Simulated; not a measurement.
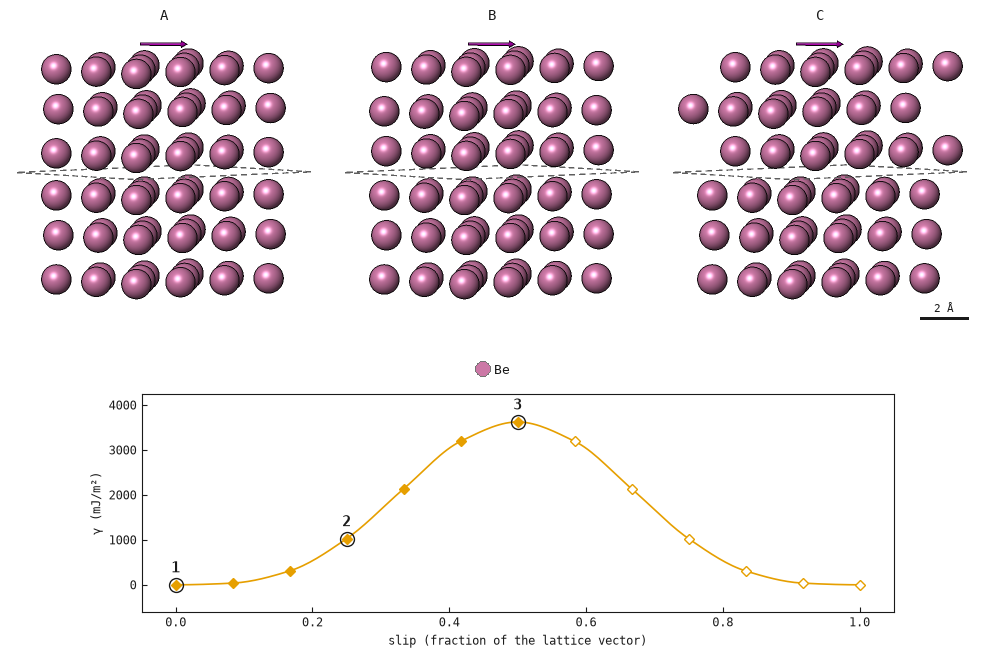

Energy scan for crystalline Be (Im-3m), in which the crystal above a cut along the (0 1 1) plane of the conventional cell (between a plane of Be below and one of Be above, 1.77 Å apart) is slid rigidly by fractions of an in-plane lattice vector 3.54 Å long (a generalised stacking fault). One cut stands in each cell, which starts 10.6 Å high; nothing is relaxed, and the dashed outline marks the cut, the arrow on top the direction of slip. The frames are shuffled; the numbered points of the plot belong to them. Hollow markers are points alike by symmetry, not computed again. Style: spheres-only. Shown: the layers on both sides of the cut, from the side, nearly along the cut plane.

Level of theory: DFT PBE, scalar-relativistic, plane waves, PAW. (plane-wave cutoff 420 eV; k-point mesh 28 × 28 × 6; occupations gaussian; smearing width 0.15 eV; no spin polarisation). Energies (free energies at the smearing named) are counted from the relaxed crystal.

Match the frames to the points.

Point 1 is frame B (the slip 0.00, 0 mJ/m²); 2 is frame C (the slip 0.25, 1027 mJ/m²); 3 is frame A (the slip 0.50, 3623 mJ/m²). The curve starts and ends at zero, since a full lattice vector restores the crystal. Its highest computed point is 3623 mJ/m² at slip 0.50, which the unstable stacking-fault energy of this rigid path equals or slightly exceeds. No local minimum shows among the points, so there is no metastable fault on this line. The path is symmetric about half-way. Relaxation across the fault would lower the values.

Run times: 7 of the runs behind this (PBE single point; inputs of 6 atoms) needed 16 to 32 s of wall time each (median 21 s), on 2 threads of Arm Neoverse V1. Launch command: `dft run input.yaml --threads 2 --pin off --max-ram 5120MiB --backend cpu --events-out ev --progress --plain --runs-dir out`. The hosts were shared with other jobs. The program was a development build.
